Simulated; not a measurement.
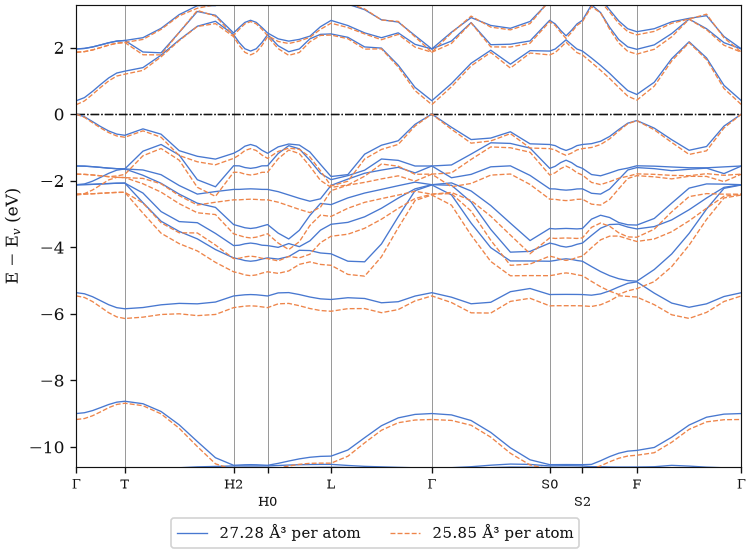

Band structures of TlBiS2, space group R-3m (No. 166), 4 atoms in the cell, in two conditions, on a common k axis. Each is counted from its own valence-band top. Method: DFT with PBE, PAW plane waves, no spin polarisation.

What does the change do to the gap?

Answer. At 27.28 Å³ per atom the gap along the path is 0.40 eV, direct; at 25.85 Å³ per atom the gap along the path is 0.28 eV, direct. The change is −0.12 eV from the first to the second.

The top valence band spans 1.9 eV in the first set and 2.2 eV in the second.

Spin-orbit coupling is left out, which matters for Bi and Tl.

Of two timed runs behind this (inputs of 4 atoms), the shorter needed 32 s of wall time and the longer 68 s, on one thread (processor not recorded). The program was a development build.
